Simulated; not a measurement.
```
K Mn S
1.0
     6.93200    0.00000    0.00000
     0.00000   12.63600    0.00000
     0.00000    0.00000    6.17900
K Mn S
8 4 8
Direct
  0.34500 0.14780 0.00000
  0.84500 0.64780 0.50000
  0.15500 0.35220 0.50000
  0.65500 0.85220 0.00000
  0.84500 0.35220 0.00000
  0.34500 0.85220 0.50000
  0.65500 0.14780 0.50000
  0.15500 0.64780 0.00000
  0.00000 0.00000 0.25000
  0.50000 0.50000 0.75000
  0.00000 0.00000 0.75000
  0.50000 0.50000 0.25000
  0.69530 0.39650 0.50000
  0.19530 0.89650 0.00000
  0.80470 0.10350 0.00000
  0.30470 0.60350 0.50000
  0.19530 0.10350 0.50000
  0.69530 0.60350 0.00000
  0.30470 0.39650 0.00000
  0.80470 0.89650 0.50000
```

Space group Ibam; spin-polarised. Net moment 10.0 μB in the 10-atom cell of the calculation; other magnetic orders weren't tried. Another magnetic order may lie lower.

Level of theory: DFT PBE, scalar-relativistic, plane waves, PAW.

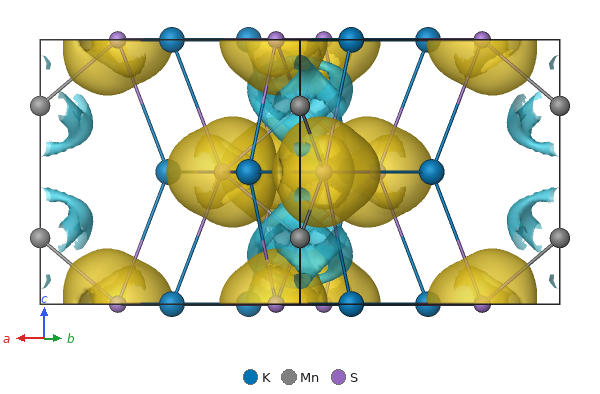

K₂MnS₂. Bonding charge density, ρ(crystal) − Σ ρ(neutral atoms): yellow surfaces at +0.03 and cyan ones at −0.03 e/Å³, in the conventional cell seen along [110] (the regions close to the nuclei are left out). Cores are masked to 1.0 Å (K), 0.9 Å (Mn) and 0.7 Å (S).

Core electrons are frozen (PAW), so the fields are smoothed inside the atomic spheres.

> What does the deformation density say about the bonding?

Mn–S (2.44 Å): Δρ is +0.07 e/Å³ at the midpoint, with a peak of 0.09 e/Å³ 1.0 Å from S: bond charge of a polar bond. Mn–Mn (3.09 Å): Δρ is −0.017 e/Å³ at the midpoint. K–S (3.15 Å): Δρ is +0.016 e/Å³ at the midpoint, so little or no bond charge builds up halfway. K–Mn (3.40 Å): Δρ is −0.02 e/Å³ at the midpoint. Over the whole cell, outside the masked cores, the largest gain, 0.09 e/Å³, lies 1.0 Å from a sulfur nucleus and 1.4 Å from a manganese one, and the largest loss, 0.04 e/Å³, lies 1.1 Å from a manganese nucleus. In all about 0.20 e an atom is rearranged against the free atoms. Bader charges: K +0.79, Mn +1.03 and S −1.30 e.

The SCF state may not be the lowest one: other magnetic or orbital orders weren't excluded.

Run time: 3.3 min on 2 threads of Arm Neoverse N1 (shared host), peak memory 1.2 GiB.
